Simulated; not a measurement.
# Energy of MgPd along a shift of atoms along one path

System: MgPd (2 atoms in the cell).
Method: DFT PBEsol, scalar-relativistic, plane waves, PAW, no spin polarisation.

The 8 runs differ only in the geometry, by a shift of atoms along one path in a fixed cell. The shift s is measured from run 5: Mg1 moves along the Cartesian direction (−0.58, −0.58, −0.58). The structure derives from an entry of the Crystallography Open Database.

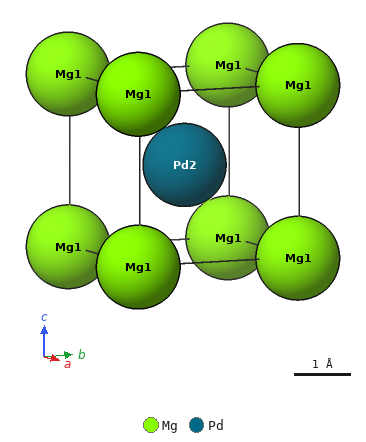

Figure 1. The structure of run 5 (spheres-only view of the cell of the calculation, seen slightly off an axis; atoms are numbered from 1 in the order of the input). An atom can appear more than once, as a periodic image.

### Input of run 5
```yaml
crystal:
  lattice:
    - [3.16, 0.0, 0.0]
    - [0.0, 3.16, 0.0]
    - [0.0, 0.0, 3.16]
  atoms:
    - { symbol: Mg, position: [-0.0068514668, -0.0068514668, -0.0068514668] }
    - { symbol: Pd, position: [0.5, 0.5, 0.5] }
basis:
  ecutwfc: 420
kpoints:
  mp_grid: { grid: [16, 16, 16] }
hamiltonian:
  xc: pbesol
scf:
  occupations: { method: gaussian, width: 0.15 }
output:
  forces: true
  stress: true
  eigenvalues: true
```

Command:
```bash
dft run input.yaml --threads 1 --pin off --max-ram 2560MiB --backend cpu --events-out ev --progress --plain --runs-dir out
```

Lattice vectors (Å) and fractional positions of run 5:
```
   3.160000    0.000000    0.000000
   0.000000    3.160000    0.000000
   0.000000    0.000000    3.160000
Mg -0.006851 -0.006851 -0.006851
Pd  0.500000  0.500000  0.500000
```

Run 4 differs from it as follows:
```diff
-    - { symbol: Mg, position: [-0.0068514668, -0.0068514668, -0.0068514668] }
+    - { symbol: Mg, position: [-0.0045676445, -0.0045676445, -0.0045676445] }
```

### Results, with one run withheld

```csv
run,shift s of Mg1 (Å),"free energy per atom, from the lowest run given (meV)",pressure (GPa),force along the path (eV/Å)
1,−0.1375,10.45,−1.34,0.428
2,−0.0875,2.47,−1.60,0.211
3,−0.0250,0.00,−1.68,−0.053
4,−0.0125,?,?,?
5,0.0000,1.32,−1.64,−0.158
6,0.0250,3.96,−1.55,−0.265
7,0.0375,5.78,−1.49,−0.319
8,0.0500,7.94,−1.42,−0.373
```

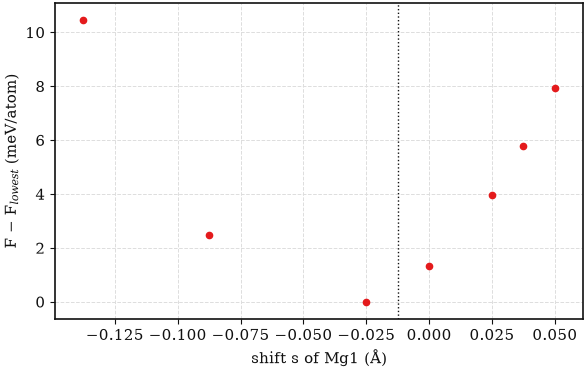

Figure 2. Free energy per atom of the runs given; the dotted line marks run 4.

What should run 4 give?

A cubic polynomial in the coordinate, fitted to the 7 runs given, misses them by at most 0.01 meV per atom. With x = s + 0.0196, it reads F = 0.16689 + 38.043 x + 1058.7 x² − 30.569 x³ (meV per atom). At run 4 it gives 0.49 meV per atom, and the run itself gives 0.49. The slope of the fit gives a force −dF/ds of −0.106 eV/Å along the path (summed over the atoms that move), and the printed forces give −0.105 eV/Å. The fit has its minimum at s = −0.0376 Å.

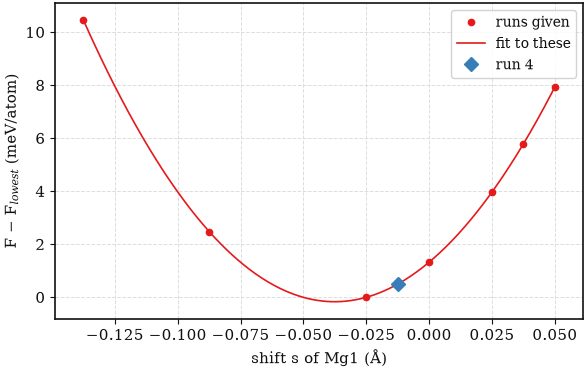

Figure 3. The fit and the withheld run.

### Output, shortened to warnings, some set-up lines, iterations and results (run 4)
```
Basis set: ecut = 420 eV, 619 PW (Γ), exchange–correlation on 48×48×48 points (8 copies of the dense FFT grid, shifted against one another)
Symmetry: 6 space group operations
k-points: 417 of 4096 (time reversal used)
Initial density: superposition of atomic densities (neutral atoms: chi_scale 0, normalization atom), corrected by the library's trained network
[...]
SCF iter   1: F=—  HF=-8820.104507 eV  |F-HF|=—  |Δ(HF+E_count)|=         —  Δρ=8.93e-3  dr2=2.65e-2  ethr=1.77e-3  ⟨swp⟩=5.0  Hψ=34392  notcnv=0
SCF iter   2: F=—  HF=-8820.100407 eV  |F-HF|=—  |Δ(HF+E_count)|=   4.10e-3  Δρ=4.42e-3  dr2=7.31e-3  ethr=9.45e-5  ⟨swp⟩=1.1  Hψ=10961  notcnv=0
SCF iter   3: F=—  HF=-8820.098888 eV  |F-HF|=—  |Δ(HF+E_count)|=   1.52e-3  Δρ=4.25e-4  dr2=5.36e-5  ethr=2.61e-5  ⟨swp⟩=2.1  Hψ=8948  notcnv=0
SCF iter   4: F=—  HF=-8820.098870 eV  |F-HF|=—  |Δ(HF+E_count)|=   1.71e-5  Δρ=5.18e-5  dr2=3.14e-7  ethr=1.91e-7  ⟨swp⟩=2.2  Hψ=10548  notcnv=0
SCF iter   5: F=-8820.098871 eV  HF=-8820.098871 eV  |F-HF|=3.22e-8  |Δ(HF+E_count)|=   1.29e-7  Δρ=1.43e-5  dr2=4.62e-8  ethr=1.12e-9  ⟨swp⟩=2.1  Hψ=12928  notcnv=0
SCF iter   6: F=-8820.098871 eV  HF=-8820.098871 eV  |F-HF|=1.48e-9  |Δ(HF+E_count)|=   6.05e-9  Δρ=2.34e-6  dr2=1.97e-9  ethr=1.65e-10  ⟨swp⟩=2.3  Hψ=26380  notcnv=0
SCF 1 converged in 6 iterations: F = -8820.098871 eV  dr2 = 1.97e-9
SCF converged after 6 iterations
Free energy (F): -8820.098871 eV
Harris-Foulkes:  -8820.098871 eV  (|F-HF|=1.48e-9)
Internal energy: -8820.090249 eV  (E = F + TS)
E sigma→0 (E₀):  -8820.094560 eV
Entropy (-TS):   -0.008622 eV (-4.311 meV/atom)
Fermi energy:    13.566360 eV
--- Per-component energies (eV) ---
  E_band       = -526.157799
  E_kinetic    = 592.136708
  E_local      = -3503.696323  (includes V_loc(G=0)·N_el)
  E_nonlocal   = 314.945170
  E_hartree    = 1338.353954
  E_xc         = -197.426723
  E_vxc        = -249.767521  (∫ρ·V_xc dr)
  E_paw        = -3966.120455  (= ΣΔE_a)
  E_vpaw       = -356.484209  (= ΣTr[D̂ρ^β])
  E_aug_tail   = 0.000194  (compensation charges beyond the density's cutoff)
  E_ewald      = -3398.644159
  E_core_change = 0.361386  (= ΣΔE_core)
  E_smearing   = -0.008622  (= −TS)
  E_closure    = 0.000000  (closes the sum)
  Σ components = -8820.098871   (vs F -8820.098871, Δ=0.00e0)
--- Forces (eV/Å), atoms counted from 1 ---
  atom   1  Mg     0.06076893     0.06076893     0.06076893
  atom   2  Pd    -0.06083967    -0.06083967    -0.06083967
  max |Σ_I F_I| component: 7.07e-5 eV/Å
--- Stress (GPa, compression-positive) ---
       -1.664563       0.014106       0.014106
        0.014106      -1.664563       0.014106
        0.014106       0.014106      -1.664563
  P = ⅓ Tr σ = -1.6646 GPa (-16.646 kbar)
```

Timing: 8 timed runs behind this (PBEsol single point; inputs of 2 atoms) needed 14 to 15 s of wall time each (median 15 s), on one thread of Arm Neoverse V2. The hosts were shared, and the program was a development build.
